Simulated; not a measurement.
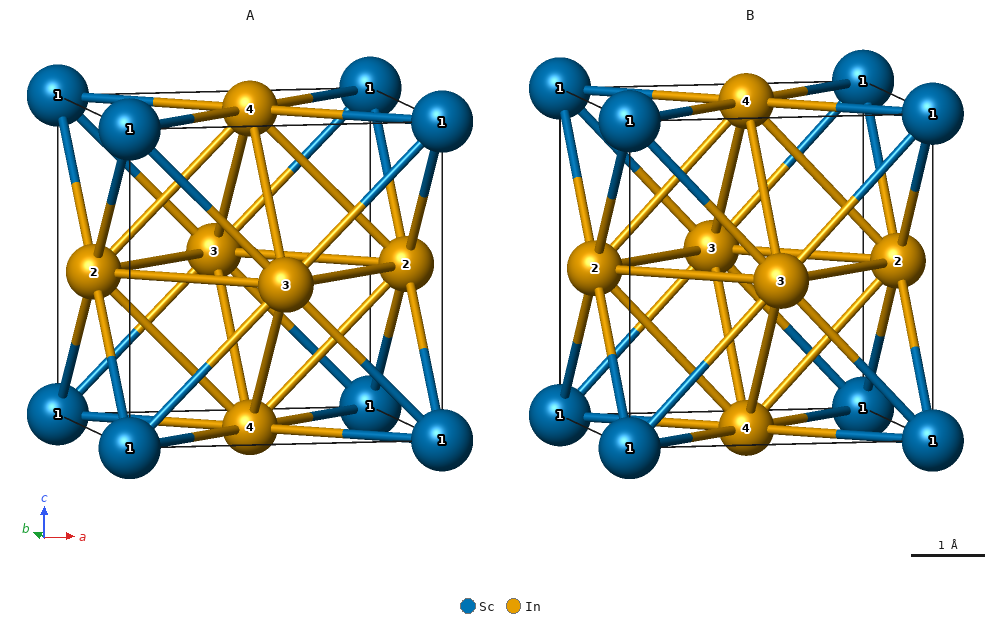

Two geometries of a crystal of ScIn₃ (set up in Pm-3m): one is the relaxed structure, the other was perturbed away from it. Style: ball-and-stick. Shown: the cell of the calculation, slightly off an axis.

All numbers below come from DFT PBEsol, scalar-relativistic, plane waves, PAW. (plane-wave cutoff 420 eV; k-point mesh 12 × 12 × 12; occupations gaussian; smearing width 0.1 eV; no spin polarisation)

Which one is perturbed?

Answer. Structure B is the perturbed one. Biaxial strain in the a–b plane, −3.0 %, is applied. The c axis and the atoms are relaxed. Energy change: +16.5 meV per atom. Pressure: −0.1 GPa before, 2.7 GPa after. The principal stresses (compression positive) are 0.0 GPa along c and 4.0 GPa across it. Cell: a = b 4.452 → 4.318 Å (−3.0 %), c 4.452 → 4.565 Å (+2.5 %). Volume −3.5 %. The atoms keep their places relative to the cell (all moves are under 0.005 Å). Some distances before and after: In–In 3.148 → 3.053 to 3.142 Å, In–Sc 3.148 → 3.053 to 3.142 Å. The space group (tolerance 0.01 Å) goes from Pm-3m (No. 221) to P4/mmm (No. 123).

Wall times with 4 atoms in the input, where recorded: PBEsol single point, 5.8 s; PBEsol cell relaxation, 48 s. They ran on one thread of Intel Xeon 6975P-C (Granite Rapids). Each time covers all that its run computed. The hosts were shared, so the times are rough. The program was a development build.
